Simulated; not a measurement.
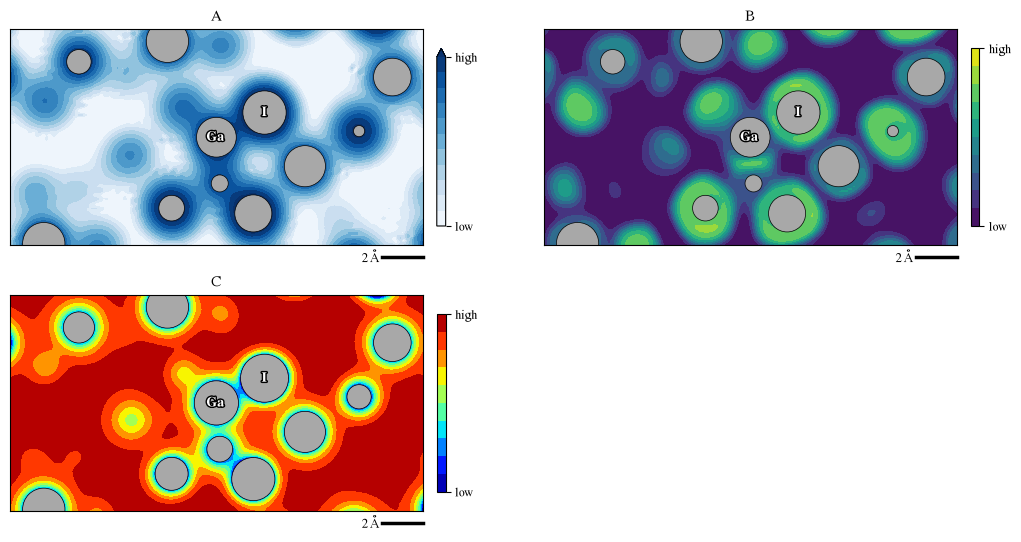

Ga$_{2}$I$_{3}$: 3 fields on the (111) plane of the conventional cell, with unlabelled colour scales. Grey discs cover the atomic cores.

Space group P2₁/c; a structure from a database of computed crystals, not necessarily the ambient phase; started from the database_14 prototype, which need not be the ambient phase.

Theory: DFT PBE, scalar-relativistic, plane waves, PAW.

```
CELL_PARAMETERS angstrom
8.01553 0.00000 0.21295
0.00000 8.53177 0.00000
-7.30293 0.00000 12.56802
ATOMIC_POSITIONS crystal
Ga 0.12485 0.41282 0.56227
Ga 0.70658 0.08049 0.18389
Ga 0.29342 0.58049 0.31611
Ga 0.12485 0.08718 0.06227
Ga 0.87515 0.91282 0.93773
Ga 0.29342 0.91951 0.81611
Ga 0.70658 0.41951 0.68389
Ga 0.87515 0.58718 0.43773
I 0.38051 0.94497 0.23424
I 0.61949 0.44497 0.26576
I 0.67323 0.71081 0.52200
I 0.67323 0.78919 0.02200
I 0.38051 0.55503 0.73424
I 0.98356 0.32097 0.12079
I 0.61949 0.05503 0.76576
I 0.01644 0.82097 0.37921
I 0.98356 0.17903 0.62079
I 0.32677 0.28919 0.47800
I 0.32677 0.21081 0.97800
I 0.01644 0.67903 0.87921
```

Q: Which field does each panel show? The fields are: electron localisation function, electrostatic potential energy of an electron and valence pseudo-density.

A: Panel A: valence pseudo-density. Panel B: electron localisation function. Panel C: electrostatic potential energy of an electron (low next to the atoms, rising into the space between them). From the grid: Ga–I (2.67 Å): the density is about 0.43 e/Å³ at the midpoint, with its minimum of 0.38 e/Å³ about 1.1 Å from Ga; the ELF peaks at about 0.70 in the valence shell of I, 1.2 Å from its nucleus, and is about 0.70 at the midpoint.

Cost: the PBE cell relaxation behind this (20 atoms in its input) took 13 min on 4 threads of Intel Xeon 6975P-C (Granite Rapids), with a peak memory of 5.2 GiB. Command: `dft run input.yaml --threads 4 --pin off --max-ram 10240MiB --backend cpu --events-out ev --progress --plain --runs-dir out`. The host was shared, and the program was a development build.
